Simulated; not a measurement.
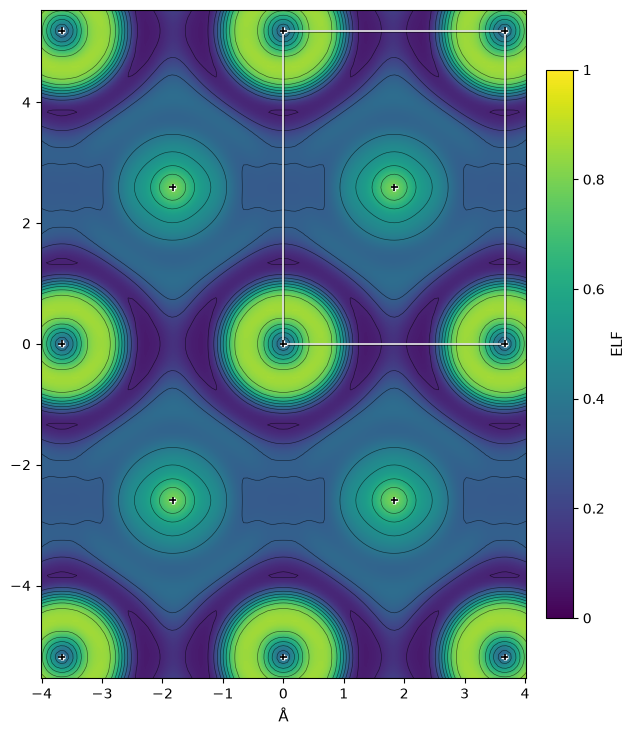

The electron localisation function on a plane through atoms (crosses mark nuclei in the plane).

These are results of an electronic-structure code, DFT PBEsol, scalar-relativistic, plane waves, PAW, not measurements.

Candidates:
A. YHg, a = 3.66 Å, b = 3.66 Å, c = 3.66 Å, α = 90.00°, β = 90.00°, γ = 90.00°. Space group Pm-3m; computed without spin polarisation.
B. LiPb, a = 3.52 Å, b = 3.52 Å, c = 3.52 Å, α = 90.00°, β = 90.00°, γ = 90.00°. Space group Pm-3m; computed without spin polarisation.

Which system is this?

Candidate A: YHg on the (11̄0) plane of the conventional cell, which holds Y and Hg. Y–Hg (3.17 Å): the ELF is about 0.25 at the midpoint; no shared electron pair shows on this line.

Of two timed runs behind this (PBEsol cell relaxation), the shorter took 10 s of wall time and the longer 13 s, on one thread of Intel Xeon 6975P-C (Granite Rapids) or Intel Xeon Platinum 8259CL (Skylake/Cascade Lake). Shared hosts; development build.
